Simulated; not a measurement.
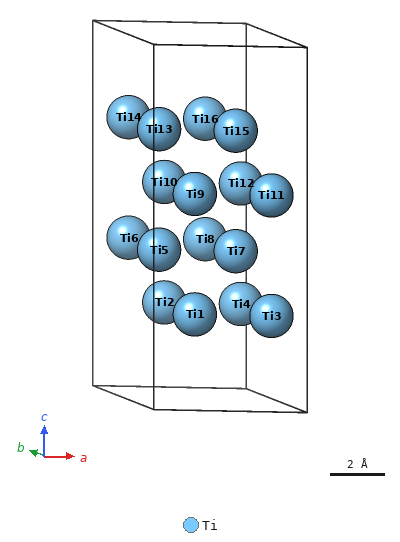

**Figure 1.** The input geometry (spheres-only view of the cell of the calculation, with the vacuum cut short, seen slightly off an axis; atoms are numbered from 1 in the order of the input). An atom can appear more than once, as a periodic image.

# Ti: geometry relaxation (part 1 of 3)

The run: geometry relaxation of Ti (slab, 16 atoms in the cell). Method and program: DFT PBE+D3(BJ), scalar-relativistic, plane waves, PAW, no spin polarisation.

The structure derives from an entry of the Crystallography Open Database. The input holds or restrains some coordinates. It belongs to a series of runs on one base structure; here: clean slab, lower planes held. Figures and captions count atoms from 1; the log counts them from 0 in places.

### The program's output
```
Engine: dft, x86_64-unknown-linux-gnu
Pseudopotentials: kind: paw
Pseudopotential: Ti, paw, valence charge 12, recommended cutoff 420 eV (normal), Ti.paw
Functional definition: PBE
  parameter kappa = 0.804
  parameter beta = 0.06672455060314922
  exchange = pbe_x(kappa = kappa, mu = beta*pi^2/3)
  correlation = pbe_c(beta = beta)
Crystal: 16 atoms, lattice volume = 659.813 Å³
Basis set: ecut = 420 eV, 12929 PW (Γ), exchange–correlation on 80×80×320 points (8 copies of the dense FFT grid, shifted against one another)
Bands: 116, of which v1, the nominal top of the filled ones, is band 96 counted from 1 (95 counted from 0)
Symmetry: 24 space group operations
k-points: 4 of 16 (time reversal used)
Non-local potential: Ti, projectors of the file, l = 0: 3, l = 1: 2, l = 2: 3, l = 3: 1
PAW form: soft (Blöchl's): semilocal exchange-correlation on the pseudo side does not see the compensation charge
PAW one-centre angular grid: Ti, 590 points (default); XC on 64 Gauss nodes
Initial density: superposition of atomic densities (neutral atoms: chi_scale 0, normalization atom), corrected by the library's trained network
Initial wavefunctions: pseudopotential atomic-orbital guess
Functional: x = pbe(κ = 0.804, μ = 0.2195149727645171), c = pbe(β = 0.06672455060314922)
SCF iter   1: F=—  HF=-39994.665621 eV  |F-HF|=—  |Δ(HF+E_count)|=         —  Δρ=7.52e-3  dr2=1.97e0  ethr=1.77e-3  p=0.000 e·Å  D=3.64e-14 V/Å  ΔV_dip=-0.00 eV  dr2_dipole=5.61e-8  V_vac-E_F(+/−)=4.21/4.21 eV  ⟨swp⟩=10.2  Hψ=2312  notcnv=0
efield: sawtooth ramp at fractional position 0.9800 (placed from the atoms, in the widest stretch of the axis that holds none; the zero of the levels goes with the place), width 0.0400; the density the first Hamiltonian is built on has a dipole p = 0.000 e·Å; the dipole correction subtracts the counter field D = 3.64e-14 V/Å, which shifts the + side's vacuum level by -0.00 eV against the − side's; the planar-averaged density in the ramp window peaks in size at 8.8e-5 e/Å³
preconditioner: auto → LDOS  [metal: Δε(μ)=0.037 eV  Ē_g=2.175 eV  σ=0.100 eV  W_gap=0.20  n_scr=112 (ndim 8)  ℏωp=11.6 eV  f_vac=0.520  D(μ)=24.80/eV (n_scr^D=216)  β→1.0]
SCF iter   2: F=—  HF=-39994.639079 eV  |F-HF|=—  |Δ(HF+E_count)|=   2.65e-2  Δρ=3.88e-3  dr2=5.10e-1  ethr=1.03e-3  p=0.000 e·Å  D=1.73e-6 V/Å  ΔV_dip=-0.00 eV  dr2_dipole=9.37e-8  V_vac-E_F(+/−)=4.47/4.47 eV  ⟨swp⟩=2.0  Hψ=604  notcnv=0  defer=16
SCF iter   3: F=—  HF=-39994.626823 eV  |F-HF|=—  |Δ(HF+E_count)|=   1.23e-2  Δρ=6.20e-4  dr2=5.64e-3  ethr=2.66e-4  p=0.000 e·Å  D=1.07e-6 V/Å  ΔV_dip=-0.00 eV  dr2_dipole=3.08e-9  V_vac-E_F(+/−)=4.47/4.47 eV  ⟨swp⟩=2.0  Hψ=511  notcnv=0  defer=18
SCF iter   4: F=—  HF=-39994.627843 eV  |F-HF|=—  |Δ(HF+E_count)|=   1.02e-3  Δρ=2.52e-4  dr2=6.76e-4  ethr=2.93e-6  p=0.000 e·Å  D=1.20e-6 V/Å  ΔV_dip=-0.00 eV  dr2_dipole=1.97e-9  V_vac-E_F(+/−)=4.50/4.50 eV  ⟨swp⟩=2.5  Hψ=621  notcnv=0  defer=5
SCF iter   5: F=—  HF=-39994.627967 eV  |F-HF|=—  |Δ(HF+E_count)|=   1.24e-4  Δρ=1.10e-4  dr2=9.88e-5  ethr=3.52e-7  p=0.000 e·Å  D=4.36e-7 V/Å  ΔV_dip=-0.00 eV  dr2_dipole=1.46e-11  V_vac-E_F(+/−)=4.50/4.50 eV  ⟨swp⟩=2.0  Hψ=575  notcnv=0  defer=5
SCF iter   6: F=-39994.627979 eV  HF=-39994.627978 eV  |F-HF|=6.95e-7  |Δ(HF+E_count)|=   1.10e-5  Δρ=2.41e-5  dr2=4.41e-6  ethr=1.17e-8  p=0.000 e·Å  D=4.92e-8 V/Å  ΔV_dip=-0.00 eV  dr2_dipole=3.58e-12  V_vac-E_F(+/−)=4.51/4.51 eV  ⟨swp⟩=25.2  Hψ=4982  notcnv=0
SCF 1 converged in 6 iterations: F = -39994.627979 eV  dr2 = 4.41e-6
  greatest PAW one-centre occupation: 0.999 electrons in one spin orbital (limit 2), on the Ti atom at site 11 (counted from 0), in its partial waves of l = 0
relax step   1: F+E_penalty+E_count = -39994.62797901 eV  Δ(F+E_penalty+E_count) = +0.000e0 eV  max|allowed force component| = 6.596e-1 eV/Å  Δτ_max = 0.0000 Å  (6 SCF iters, dr2 threshold 2.25e-5 eV, accepted)
Initial density: handed on by an earlier stage of this run
Initial wavefunctions: those handed on with the density
SCF iter   1: F=—  HF=-39995.147744 eV  |F-HF|=—  |Δ(HF+E_count)|=         —  Δρ=1.35e-2  dr2=1.22e1  ethr=3.10e-3  p=0.000 e·Å  D=3.29e-6 V/Å  ΔV_dip=-0.00 eV  dr2_dipole=2.45e0  V_vac-E_F(+/−)=4.52/4.52 eV  ⟨swp⟩=3.5  Hψ=974  notcnv=0  defer=11
efield: sawtooth ramp at fractional position 0.9800 (handed on by an earlier solve), width 0.0400; the density the first Hamiltonian is built on has a dipole p = 0.000 e·Å; the dipole correction subtracts the counter field D = 3.29e-6 V/Å, which shifts the + side's vacuum level by -0.00 eV against the − side's; the planar-averaged density in the ramp window peaks in size at 8.2e-6 e/Å³
preconditioner: auto → LDOS  [metal: Δε(μ)=0.012 eV  Ē_g=2.210 eV  σ=0.100 eV  W_gap=0.07  n_scr=112 (ndim 8)  ℏωp=11.6 eV  f_vac=0.522  D(μ)=29.37/eV (n_scr^D=266)  β→1.0]
SCF iter   2: F=—  HF=-39994.834977 eV  |F-HF|=—  |Δ(HF+E_count)|=   3.13e-1  Δρ=6.69e-3  dr2=1.18e0  ethr=3.10e-3  p=0.031 e·Å  D=8.42e-3 V/Å  ΔV_dip=-0.19 eV  dr2_dipole=4.73e-3  V_vac-E_F(+/−)=4.33/4.52 eV  ⟨swp⟩=2.0  Hψ=722  notcnv=0  defer=15
SCF iter   3: F=—  HF=-39994.725494 eV  |F-HF|=—  |Δ(HF+E_count)|=   1.09e-1  Δρ=2.20e-3  dr2=2.14e-1  ethr=6.12e-4  p=0.017 e·Å  D=4.65e-3 V/Å  ΔV_dip=-0.11 eV  dr2_dipole=5.97e-2  V_vac-E_F(+/−)=4.43/4.54 eV  ⟨swp⟩=3.0  Hψ=814  notcnv=0  defer=15
SCF iter   4: F=—  HF=-39994.712569 eV  |F-HF|=—  |Δ(HF+E_count)|=   1.29e-2  Δρ=7.90e-4  dr2=3.64e-2  ethr=1.11e-4  p=0.016 e·Å  D=4.35e-3 V/Å  ΔV_dip=-0.10 eV  dr2_dipole=1.33e-2  V_vac-E_F(+/−)=4.44/4.54 eV  ⟨swp⟩=2.0  Hψ=584  notcnv=0  defer=15
SCF iter   5: F=—  HF=-39994.712504 eV  |F-HF|=—  |Δ(HF+E_count)|=   6.51e-5  Δρ=1.67e-4  dr2=3.37e-4  ethr=1.90e-5  p=0.015 e·Å  D=4.17e-3 V/Å  ΔV_dip=-0.10 eV  dr2_dipole=4.46e-5  V_vac-E_F(+/−)=4.45/4.54 eV  ⟨swp⟩=1.8  Hψ=480  notcnv=0  defer=15
SCF iter   6: F=—  HF=-39994.712626 eV  |F-HF|=—  |Δ(HF+E_count)|=   1.22e-4  Δρ=5.54e-5  dr2=2.44e-5  ethr=1.76e-7  p=0.015 e·Å  D=4.11e-3 V/Å  ΔV_dip=-0.09 eV  dr2_dipole=4.77e-7  V_vac-E_F(+/−)=4.45/4.55 eV  ⟨swp⟩=2.8  Hψ=662  notcnv=0  defer=15
SCF iter   7: F=-39994.712651 eV  HF=-39994.712652 eV  |F-HF|=1.65e-6  |Δ(HF+E_count)|=   2.63e-5  Δρ=2.03e-5  dr2=6.42e-6  ethr=1.27e-8  p=0.015 e·Å  D=4.04e-3 V/Å  ΔV_dip=-0.09 eV  dr2_dipole=8.40e-7  V_vac-E_F(+/−)=4.46/4.55 eV  ⟨swp⟩=24.5  Hψ=4925  notcnv=0
SCF 2 converged in 7 iterations: F = -39994.712651 eV  dr2 = 6.42e-6
relax step   2: F+E_penalty+E_count = -39994.71265064 eV  Δ(F+E_penalty+E_count) = -8.467e-2 eV  max|allowed force component| = 4.339e-1 eV/Å  Δτ_max = 0.1086 Å  (7 SCF iters, dr2 threshold 2.72e-5 eV, accepted)
iter 1 solved again at ethr=5.07e-4 eV; its pass at ethr=3.10e-3 eV (dr2=9.74e-1 eV) is discarded
SCF iter   1: F=—  HF=-39994.819572 eV  |F-HF|=—  |Δ(HF+E_count)|=         —  Δρ=4.28e-3  dr2=8.20e-1  ethr=5.07e-4  p=0.015 e·Å  D=4.04e-3 V/Å  ΔV_dip=-0.09 eV  dr2_dipole=2.76e-2  V_vac-E_F(+/−)=4.45/4.54 eV  ⟨swp⟩=1.0  Hψ=1254  notcnv=0  defer=18
efield: sawtooth ramp at fractional position 0.9800 (handed on by an earlier solve), width 0.0400; the density the first Hamiltonian is built on has a dipole p = 0.015 e·Å; the dipole correction subtracts the counter field D = 4.04e-3 V/Å, which shifts the + side's vacuum level by -0.09 eV against the − side's; the planar-averaged density in the ramp window peaks in size at 6.1e-6 e/Å³
preconditioner: auto → LDOS  [metal: Δε(μ)=0.024 eV  Ē_g=2.199 eV  σ=0.100 eV  W_gap=0.14  n_scr=112 (ndim 8)  ℏωp=11.6 eV  f_vac=0.519  D(μ)=28.79/eV (n_scr^D=266)  β→1.0]
SCF iter   2: F=—  HF=-39994.782703 eV  |F-HF|=—  |Δ(HF+E_count)|=   3.69e-2  Δρ=2.78e-3  dr2=2.20e-1  ethr=4.27e-4  p=0.005 e·Å  D=1.27e-3 V/Å  ΔV_dip=-0.03 eV  dr2_dipole=5.29e-5  V_vac-E_F(+/−)=4.52/4.55 eV  ⟨swp⟩=2.5  Hψ=658  notcnv=0  defer=18
SCF iter   3: F=—  HF=-39994.771110 eV  |F-HF|=—  |Δ(HF+E_count)|=   1.16e-2  Δρ=8.12e-4  dr2=1.74e-2  ethr=1.15e-4  p=0.009 e·Å  D=2.45e-3 V/Å  ΔV_dip=-0.06 eV  dr2_dipole=9.58e-5  V_vac-E_F(+/−)=4.49/4.55 eV  ⟨swp⟩=2.0  Hψ=632  notcnv=0  defer=18
SCF iter   4: F=—  HF=-39994.769761 eV  |F-HF|=—  |Δ(HF+E_count)|=   1.35e-3  Δρ=2.29e-4  dr2=6.21e-4  ethr=9.08e-6  p=0.009 e·Å  D=2.35e-3 V/Å  ΔV_dip=-0.05 eV  dr2_dipole=4.20e-5  V_vac-E_F(+/−)=4.49/4.55 eV  ⟨swp⟩=3.5  Hψ=729  notcnv=0  defer=18
SCF iter   5: F=—  HF=-39994.769883 eV  |F-HF|=—  |Δ(HF+E_count)|=   1.22e-4  Δρ=6.48e-5  dr2=2.16e-5  ethr=3.24e-7  p=0.008 e·Å  D=2.31e-3 V/Å  ΔV_dip=-0.05 eV  dr2_dipole=1.34e-6  V_vac-E_F(+/−)=4.49/4.54 eV  ⟨swp⟩=2.5  Hψ=617  notcnv=0  defer=18
SCF iter   6: F=-39994.769913 eV  HF=-39994.769912 eV  |F-HF|=1.73e-6  |Δ(HF+E_count)|=   2.87e-5  Δρ=2.24e-5  dr2=5.76e-6  ethr=6.13e-9  p=0.009 e·Å  D=2.34e-3 V/Å  ΔV_dip=-0.05 eV  dr2_dipole=2.93e-7  V_vac-E_F(+/−)=4.49/4.54 eV  ⟨swp⟩=24.8  Hψ=4977  notcnv=0
SCF 3 converged in 6 iterations: F = -39994.769913 eV  dr2 = 5.76e-6
relax step   3: F+E_penalty+E_count = -39994.76991325 eV  Δ(F+E_penalty+E_count) = -5.726e-2 eV  max|allowed force component| = 4.160e-2 eV/Å  Δτ_max = 0.0504 Å  (6 SCF iters, dr2 threshold 1.18e-5 eV, accepted)
SCF iter   1: F=—  HF=-39994.771454 eV  |F-HF|=—  |Δ(HF+E_count)|=         —  Δρ=8.58e-4  dr2=6.06e-2  ethr=7.36e-5  p=0.009 e·Å  D=2.34e-3 V/Å  ΔV_dip=-0.05 eV  dr2_dipole=1.55e-2  V_vac-E_F(+/−)=4.49/4.54 eV  ⟨swp⟩=2.0  Hψ=629  notcnv=0  defer=9
efield: sawtooth ramp at fractional position 0.9800 (handed on by an earlier solve), width 0.0400; the density the first Hamiltonian is built on has a dipole p = 0.009 e·Å; the dipole correction subtracts the counter field D = 2.34e-3 V/Å, which shifts the + side's vacuum level by -0.05 eV against the − side's; the planar-averaged density in the ramp window peaks in size at 5.9e-6 e/Å³
preconditioner: auto → LDOS  [metal: Δε(μ)=0.032 eV  Ē_g=2.202 eV  σ=0.100 eV  W_gap=0.18  n_scr=112 (ndim 8)  ℏωp=11.6 eV  f_vac=0.519  D(μ)=27.69/eV (n_scr^D=254)  β→1.0]
SCF iter   2: F=—  HF=-39994.770372 eV  |F-HF|=—  |Δ(HF+E_count)|=   1.08e-3  Δρ=2.98e-4  dr2=1.71e-3  ethr=3.15e-5  p=0.009 e·Å  D=2.42e-3 V/Å  ΔV_dip=-0.06 eV  dr2_dipole=2.14e-5  V_vac-E_F(+/−)=4.49/4.54 eV  ⟨swp⟩=1.0  Hψ=536  notcnv=0  defer=9
SCF iter   3: F=—  HF=-39994.770364 eV  |F-HF|=—  |Δ(HF+E_count)|=   7.31e-6  Δρ=1.29e-4  dr2=5.49e-4  ethr=8.92e-7  p=0.009 e·Å  D=2.43e-3 V/Å  ΔV_dip=-0.06 eV  dr2_dipole=6.12e-5  V_vac-E_F(+/−)=4.49/4.54 eV  ⟨swp⟩=2.2  Hψ=687  notcnv=0  defer=9
SCF iter   4: F=—  HF=-39994.770339 eV  |F-HF|=—  |Δ(HF+E_count)|=   2.51e-5  Δρ=3.03e-5  dr2=4.22e-5  ethr=2.86e-7  p=0.009 e·Å  D=2.40e-3 V/Å  ΔV_dip=-0.05 eV  dr2_dipole=8.69e-6  V_vac-E_F(+/−)=4.49/4.54 eV  ⟨swp⟩=2.0  Hψ=566  notcnv=0  defer=9
SCF iter   5: F=—  HF=-39994.770378 eV  |F-HF|=—  |Δ(HF+E_count)|=   3.89e-5  Δρ=8.15e-6  dr2=1.98e-6  ethr=2.20e-8  p=0.009 e·Å  D=2.38e-3 V/Å  ΔV_dip=-0.05 eV  dr2_dipole=3.43e-7  V_vac-E_F(+/−)=4.49/4.54 eV  ⟨swp⟩=2.0  Hψ=582  notcnv=0  defer=9
SCF iter   6: F=—  HF=-39994.770379 eV  |F-HF|=—  |Δ(HF+E_count)|=   6.52e-7  Δρ=3.19e-6  dr2=1.99e-7  ethr=1.03e-9  p=0.009 e·Å  D=2.37e-3 V/Å  ΔV_dip=-0.05 eV  dr2_dipole=4.08e-9  V_vac-E_F(+/−)=4.49/4.54 eV  ⟨swp⟩=2.5  Hψ=681  notcnv=0  defer=9
SCF iter   7: F=-39994.770379 eV  HF=-39994.770379 eV  |F-HF|=8.34e-9  |Δ(HF+E_count)|=   1.61e-7  Δρ=1.01e-6  dr2=2.10e-8  ethr=5.21e-11  p=0.009 e·Å  D=2.36e-3 V/Å  ΔV_dip=-0.05 eV  dr2_dipole=1.90e-10  V_vac-E_F(+/−)=4.49/4.54 eV  ⟨swp⟩=18.8  Hψ=3442  notcnv=0
SCF 4 converged in 7 iterations: F = -39994.770379 eV  dr2 = 2.10e-8
relax step   4: F+E_penalty+E_count = -39994.77037900 eV  Δ(F+E_penalty+E_count) = -4.658e-4 eV  max|allowed force component| = 4.266e-3 eV/Å  Δτ_max = 0.0069 Å  (7 SCF iters, accepted)
```

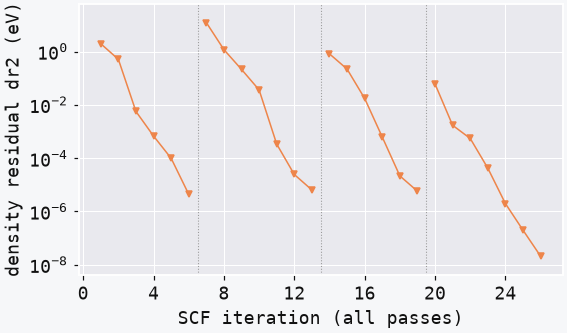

**Figure 2.** Convergence of the self-consistent field: density residual dr2 against the SCF iteration. The dotted lines part the SCF passes of the relaxation: geometry steps, rejected trials and re-solves on a re-selected basis. The passes take 6, 7, 6 and 7 iterations.

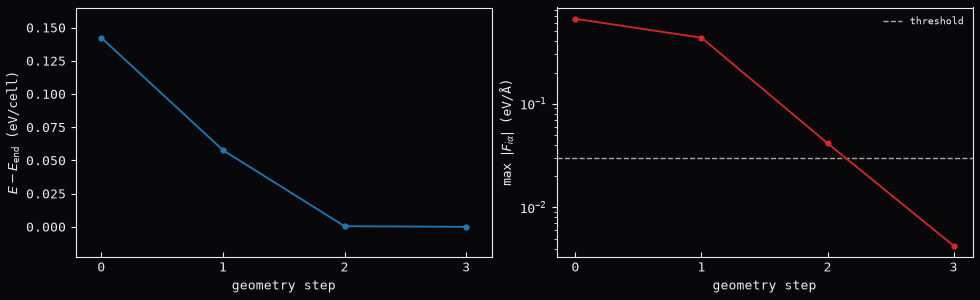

**Figure 3.** Progress of the restrained relaxation, step by step (the first geometry is step 0 here and step 1 in the log).

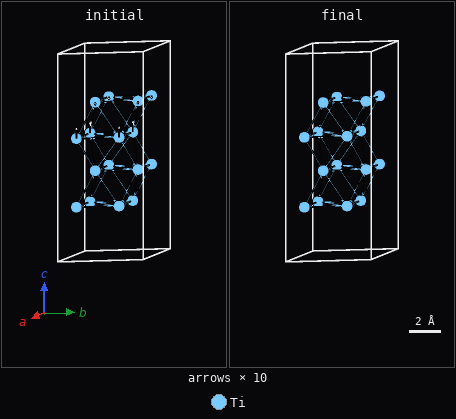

**Figure 4.** Before (left) and after (right) the restrained relaxation, at one scale (ball-and-stick view of the cell of the calculation, with the vacuum cut short, seen slightly off an axis). The white arrows give the displacements, magnified 10 times. Over 3 geometry steps the energy falls by 0.142 eV per cell of the calculation. Largest force component left free by the constraints: 0.66 eV/Å at the start, 0.0043 eV/Å at the end. The largest moves, 0.085 Å, are those of Ti9, Ti10, Ti11 and Ti12. The cell doesn't change. Among the contacts that change: Ti10–Ti13 2.830 → 2.740 Å, Ti5–Ti10 2.830 → 2.899 Å. (Atoms are counted from 1 in the order of the input.)

```
WARN: The output density's exchange-correlation potential varies sharply where the density is thin. Do not read a vacuum level from v_tot or v_xc, or from such a field of the output density. On a cell that repeats whose density bears no net charge and no dipole along the vacuum's axis use v_es (v_loc + v_h of the components); under efield.dipole_correction with no amplitude use v_es + v_field, which holds any external_charges[].barrier, or the levels of the report's work_function block, which leave it out; under a non-zero efield.amplitude the vacuum is tilted and has no level; on a cell that repeats and bears such a dipole with no correction it is tilted too, and efield.dipole_correction with no amplitude gives each side of its ramp a level where efield: is served; in a cell that repeats whose density bears a net charge (total_charge, or a fill off its count) it is curved and has none; of a slab under crystal.periodic whose density bears no net charge use v_es, which has a level on each side, short of where the two are joined; of another it falls or rises all the way out and has none; of a slab beside external_charges read slab_vacuum_level instead, which it has where they leave it neutral. The grid or the basis barely resolves most such structure, and the values can differ between equally converged runs; as a rule a tighter scf.convergence.dr2_threshold does not remove it. Where the density itself ripples (under the LDA too) a higher basis.ecutwfc lessens it. The files hold the spikes' plane waves up to the density's cutoff. Files: v_tot_of_output_density and the like, and their columns of v_z.tsv (output.write_potential); v_xc_of_output_density and the like, and their columns of v_comp_z.tsv (output.write_potential_components). Measured: with its Gaussian average of σ = 0.25 Å subtracted twice, the exchange-correlation potential is over 0.1 eV at 752 of the grid points where the equally averaged density (valence and model cores) is under 1e-3 e/Å³, and 1.12 eV at the most among them, at an averaged density of 3.4e-8 e/Å³. See output.write_potential in the manual, Limitations
SCF converged after 7 iterations
Free energy (F): -39994.770379 eV
Harris-Foulkes:  -39994.770379 eV  (|F-HF|=8.34e-9)
Internal energy: -39994.631487 eV  (E = F + TS)
E sigma→0 (E₀):  -39994.700933 eV
Entropy (-TS):   -0.138892 eV (-8.681 meV/atom)
Fermi energy:    3.133221 eV
Dipole field:    D = 0.002371 V/Å  (p = 0.008644 e·Å, saw-weighted, corrected)
Work function:   Φ+ = 4.4878 eV   Φ− = 4.5420 eV
Levels:          The Fermi level and band energies are counted from a zero that moves with the ramp; work functions are not
--- Per-component energies (eV) ---
  E_band       = -4471.912656
  E_kinetic    = 4364.033614
  E_local      = -175471.376001  (includes V_loc(G=0)·N_el)
  E_nonlocal   = 138.022588
  E_hartree    = 85592.287115
  E_xc         = -1555.150783
  E_vxc        = -1945.115659  (∫ρ·V_xc dr)
  E_paw        = -16766.086416  (= ΣΔE_a)
  E_vpaw       = -2742.075138  (= ΣTr[D̂ρ^β])
  E_aug_tail   = 0.001840  (compensation charges beyond the density's cutoff)
  E_efield     = 0.000010  (sawtooth field / dipole correction)
  E_vefield    = -0.006634  (∫n·V_field dr)
  E_ewald      = 63711.116865
  E_disp       = -7.480319  (pairwise vdW)
  E_smearing   = -0.138892  (= −TS)
  E_closure    = 0.000000  (closes the sum)
  Σ components = -39994.770379   (vs F -39994.770379, Δ=0.00e0)
--- Forces (eV/Å), atoms counted from 1 ---
  atom   1  Ti     0.00000000     0.00000000     0.48632770
  atom   2  Ti     0.00000000     0.00000000     0.48632770
  atom   3  Ti     0.00000000     0.00000000     0.48632770
  atom   4  Ti     0.00000000     0.00000000     0.48632770
  atom   5  Ti    -0.00000000    -0.00000000    -0.49153750
  atom   6  Ti    -0.00000000    -0.00000000    -0.49153750
  atom   7  Ti    -0.00000000    -0.00000000    -0.49153750
  atom   8  Ti    -0.00000000    -0.00000000    -0.49153750
  atom   9  Ti    -0.00000000    -0.00000000     0.00426551
  atom  10  Ti    -0.00000000    -0.00000000     0.00426551
  atom  11  Ti    -0.00000000    -0.00000000     0.00426551
  atom  12  Ti    -0.00000000    -0.00000000     0.00426551
  atom  13  Ti     0.00000000     0.00000000     0.00092093
  atom  14  Ti     0.00000000     0.00000000     0.00092093
  atom  15  Ti     0.00000000     0.00000000     0.00092093
  atom  16  Ti    -0.00000000     0.00000000     0.00092093
  max |Σ_I F_I| component: 9.34e-5 eV/Å
--- Band table (eV) ---
```

Time and hardware: a run of the PBE+D3(BJ) relaxation behind this (16 atoms in its input) needed 33 s on 4 threads of Intel Xeon Platinum 8375C (Ice Lake), with a peak memory of 1.5 GiB. Launch command: `dft run input.yaml --threads 4 --pin off --max-ram 10240MiB --backend cpu --events-out ev --progress --plain --runs-dir out`. The host was shared, and the program was a development build.
